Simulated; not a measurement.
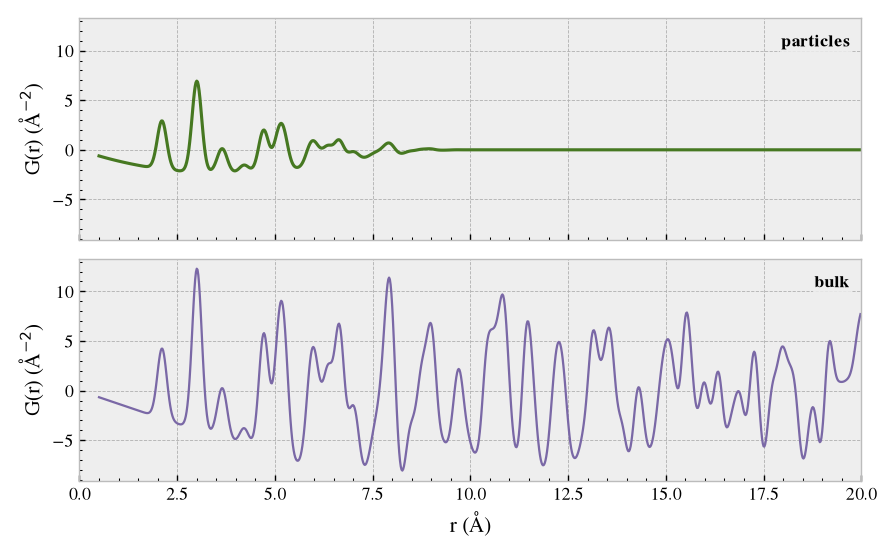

Simulated X-ray pair distribution function, G(r) = R(r)/r − 4πρ₀r, summed over the atomic distances of the structure with each pair weighted by the product of the atomic numbers (X-ray weights at Q = 0); every distance is a Gaussian of σ = 0.12 Å, for spherical particles of LiRhO2 with the bulk structure: the bulk G(r) is multiplied by the envelope of a sphere of diameter D, 1 − 3r/2D + r³/2D³, with no surface relaxation. The number density is 0.106 atoms per Å³. Structure used: the input geometry of an electronic-structure calculation (not necessarily at equilibrium).

Question: Estimate the particle diameter.

Answer: About 10 Å (1.0 nm): the signal is half of the bulk amplitude at r ≈ 3.5 Å and vanishes at r = D, fading from view somewhat earlier.

Question: Roughly how many atoms does one particle hold?

Answer: About 56 (number density 0.106 Å⁻³ times πD³/6).

Time and hardware: the calculation behind this (8 atoms in its input) took 12 s of wall time on 2 threads (processor not recorded). The program was a development build.
